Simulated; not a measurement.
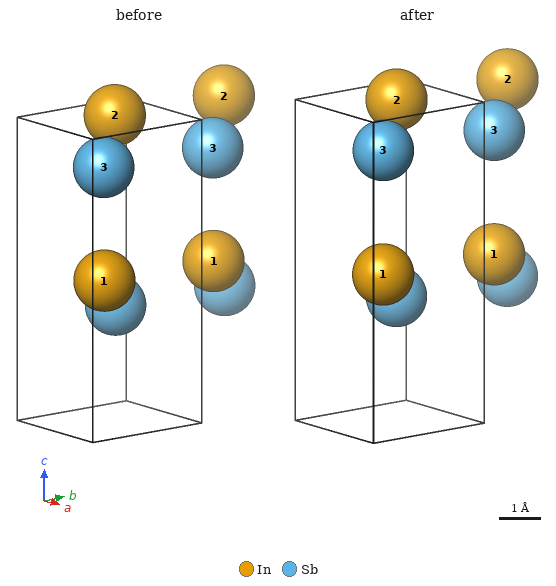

Left: crystalline InSb (set up in Cmc2_1) in its unrelaxed database cell. Right: the same structure after one change, at the same scale. A spheres-only model of the cell of the calculation, reduced to other axes, repeated 1 × 2 × 1 with one cell outlined, seen slightly off an axis. Lengths and directions refer to the drawn axes.

Level of theory: DFT PBE, scalar-relativistic, plane waves, PAW. (plane-wave cutoff 420 eV; k-point mesh 10 × 10 × 6; occupations gaussian; smearing width 0.1 eV; no spin polarisation)

What distinguishes the right structure from the left one?

Answer. The cell is strained by +5.8 % along c, +3.5 % along a, +2.2 % along [1 2 0] (volume +11.9 %) and atoms are displaced by up to 0.07 Å (root mean square over those that move 0.06 Å) relative to the cell. No relaxation follows.

And its effect?

Answer. Near-neighbour distances before and after: In–Sb 2.840 → 2.816 to 3.117 Å. The space group stays Cmc2_1 (No. 36). Energy change: +45.2 meV per atom. The pressure goes from 1.4 to −1.9 GPa. The principal stresses (compression positive) are 0.1 GPa along [1 2 0], −2.1 GPa along a, −3.7 GPa along c. The largest forces, 0.66 eV/Å, act on 2 Sb atoms of the calculation's cell. The forces mostly point back along the displacements (cosine −0.96).

Of two timed runs behind this (PBE single point; inputs of 4 atoms), the shorter took 40 s of wall time and the longer 67 s, on one thread of Intel Xeon Platinum 8488C (Sapphire Rapids), where recorded. Launch command of the longer: `dft run input.yaml --threads 1 --pin off --max-ram 1331MiB --backend cpu --events-out ev --progress --plain --runs-dir out`. Some hosts were shared, and the program was a development build.
